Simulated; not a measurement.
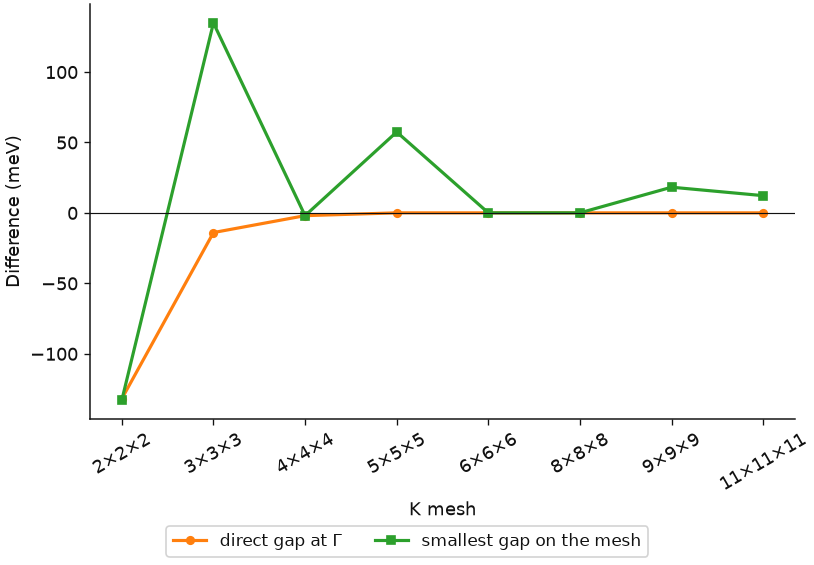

Gaps of ScF$_{3}$, space group Pm-3m, 4 atoms in the cell (cubic a = 4.012 Å) as the k mesh is raised, all else fixed. The plot shows differences from the last run, and for the smallest gap from the finest mesh that holds both band edges. The cell is at 4 GPa in PBE. Method: PBE, PseudoDojo standard (PBE files) with NC, no spin polarisation, no spin-orbit coupling, 1320 eV cutoff, cold smearing of 0.1 eV.

Which k mesh is enough for 10 meV?

The direct gap at Γ starts −132 meV from the last run and stays within 10 meV of it from 4×4×4 on. The smallest gap needs the band edges (R and Γ) on the mesh. The meshes that have them give 6.217 eV (2×2×2), 6.348 eV (4×4×4), 6.350 eV (6×6×6) and 6.350 eV (8×8×8), the last being the best value; the others give 6.485 eV (3×3×3), 6.407 eV (5×5×5), 6.368 eV (9×9×9) and 6.362 eV (11×11×11).

| k mesh | direct gap at Γ (eV) | smallest gap on the mesh (eV) |
| --- | --- | --- |
| 2×2×2 | 6.746 | 6.217 |
| 3×3×3 | 6.864 | 6.485 |
| 4×4×4 | 6.876 | 6.348 |
| 5×5×5 | 6.878 | 6.407 |
| 6×6×6 | 6.878 | 6.350 |
| 8×8×8 | 6.878 | 6.350 |
| 9×9×9 | 6.878 | 6.368 |
| 11×11×11 | 6.878 | 6.362 |

LDA, GGA and most meta-GGA functionals understate gaps.

Time and hardware: 8 timed runs behind this took 2.2 to 19 s of wall time each (median 5.5 s), on 2 threads of Intel Xeon at 2.5 GHz (Skylake/Cascade Lake). Launch command: `dft run input.yaml --threads 2 --pin off --max-ram 5632MiB --backend cpu --events-out ev --progress --plain --runs-dir out`. The hosts were shared, and the program was a development build.
